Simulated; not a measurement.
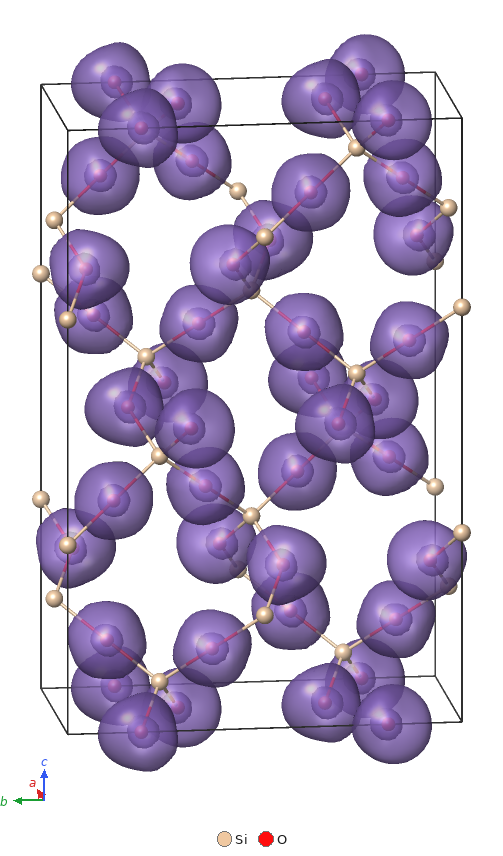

Figure 1: SiO2. Isosurface of the electron localisation function at 0.7 (purple), seen at an oblique angle. Only the valence region is drawn (cores and ρ < 0.01 e/Å³ removed). Sticks mark near contacts.

Space group Fddd; a cell that goes back to a database of computed crystals (as listed there, or changed since), not necessarily the ambient phase.

Theory: DFT LDA, scalar-relativistic, plane waves, PAW.

**What do the ELF domains correspond to?**

The surface consists of 32 regions on O in which the atom's valence shell and bonds are merged, counted in one cell of 48 atoms. Any copies at cell faces, edges or corners count once. Profiles from the grid: Si–O (1.60 Å): the ELF peaks at about 0.85 between the atoms; a polar covalent bond.

The LDA single point behind this (12 atoms in its input) needed 16 s (wall time) on 2 threads of Arm Neoverse V2, with a peak memory of 0.56 GiB. The host was shared, and the program was a development build.
